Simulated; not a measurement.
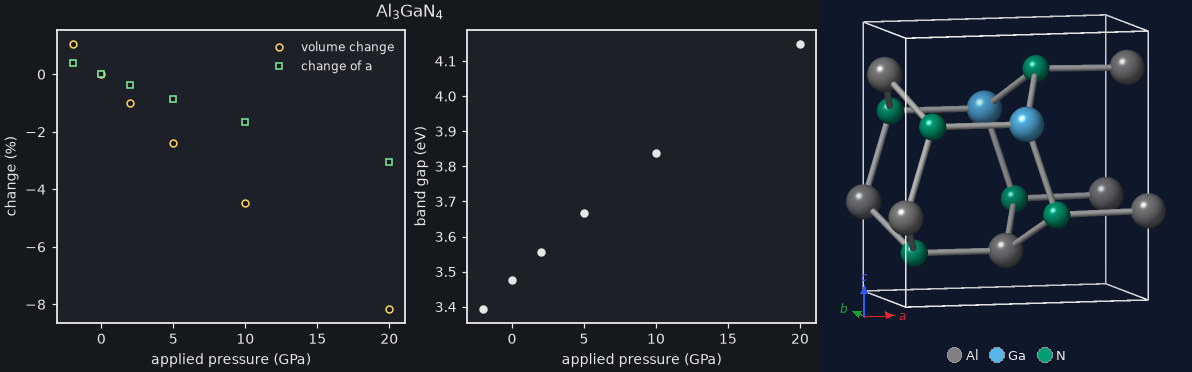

The plot gives the computed volume change, band gap and change of a against applied pressure for Al₃GaN₄, space group Pm (No. 6). The conventional cell is drawn beside the plot.

Cell as given: a = 5.043 Å, b = 3.130 Å, c = 5.418 Å, α = 90.00°, β = 90.03°, γ = 90.00°; 8 atoms.

Computed with an electronic-structure code: volume, enthalpy and cell of a crystal along a series of hydrostatic pressures at zero temperature, keeping its symmetry; changes are against the given cell; the k mesh follows the cell and the gap; plane waves with PAW datasets, Γ-centred k mesh. Level: PBEsol, no spin polarisation.

- wave cutoff: 420 eV
- occupations: Gaussian
- k mesh at zero pressure: 6×8×4
- smearing width at zero pressure: 0.02 eV

### Read off the course of the volume change.

It falls from 1.07 % at applied pressure −2 GPa to −8.17 % at 20 GPa.

### How does the band gap respond?

It stays open and runs from 3.393 eV at applied pressure −2 GPa to 4.150 eV at 20 GPa.

### How does the change of a vary with applied pressure?

It falls from 0.38 % at applied pressure −2 GPa to −3.05 % at 20 GPa.

Cost: 6 timed runs behind this (inputs of 8 atoms) took 9.1 to 32 s of wall time each (median 27 s), on 2 threads of AMD EPYC 9R45 (Zen 5) or Intel Xeon Platinum 8259CL (Skylake/Cascade Lake). Of these: PBEsol cell relaxation, 9.1 s. The hosts were shared with other jobs. The program was a development build.
